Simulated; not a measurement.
Cell and atoms:

```xyz
6
Lattice="4.8446 0.0000 0.0000 -2.4223 4.1955 0.0000 0.0000 0.0000 9.9400" Properties=species:S:1:pos:R:3 pbc="T T T"
Bi    2.4223    1.3985    8.2834
Te    0.0000    0.0000    0.0000
Bi    0.0000    2.7970    1.6567
Te    2.4223    1.3985    3.3133
Bi    2.4223    4.1955    4.9700
Te    0.0000    2.7970    6.6267
```

### Say what kind of structure these coordinates give.

Formula: BiTe. The symmetry is that of R-3m (No. 166), on a rhombohedral (trigonal R) lattice. With Z = 3, the cell contains 3 Bi, 3 Te. Bi is coordinated by six Te in a distorted octahedral arrangement at 3.25 Å. The Te atoms are each bonded to six Bi in a distorted octahedral arrangement at 3.25 Å. The bonds build a three-dimensional framework.

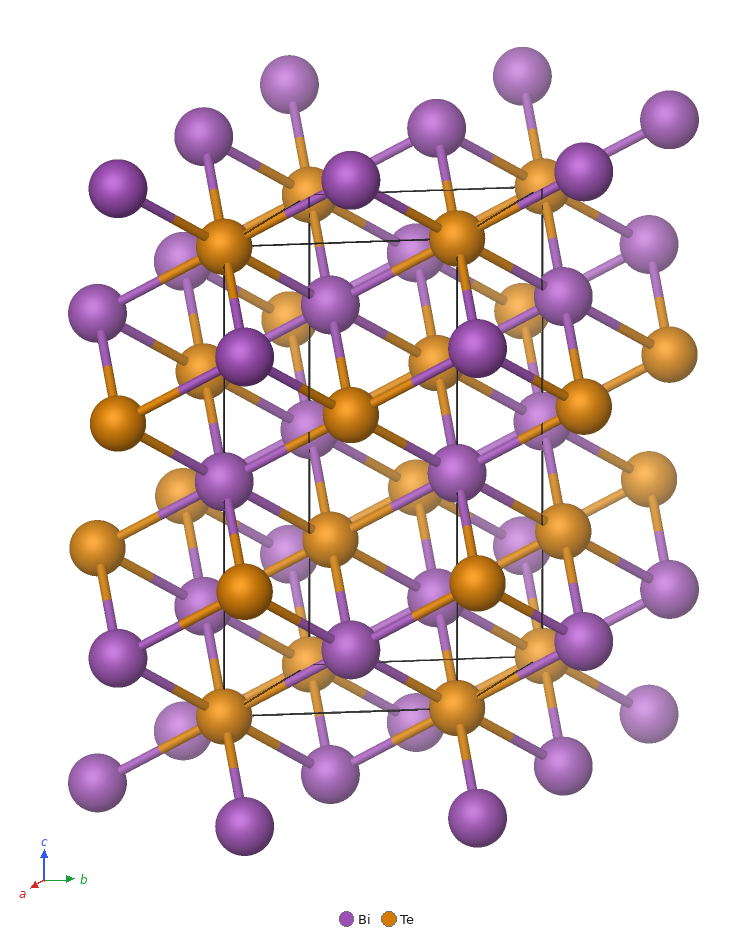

Ball-and-stick drawing of the structure, looking slightly off an axis. The frame is the conventional unit cell; atoms at its boundary are shown with their periodic copies. The first bonded neighbours in the surrounding cells are also shown.

It derives from a structure listed in the Materials Project. Earlier steps of the study, as a rule a relaxation of our own, may have changed the cell and positions, so they can lie some per cent off the listed ones. It was set up as input for a calculation with the program.

The PBE single point behind this (8 atoms in its input) was stopped at its time limit after 3.1 min of wall time on one thread of Arm Neoverse V1, with a peak memory of 2.2 GiB. Command: `dft run input.yaml --threads 1 --pin off --max-ram 2560MiB --backend cpu --events-out ev --progress --plain --runs-dir out`. The host was shared with other jobs. The program was a development build.
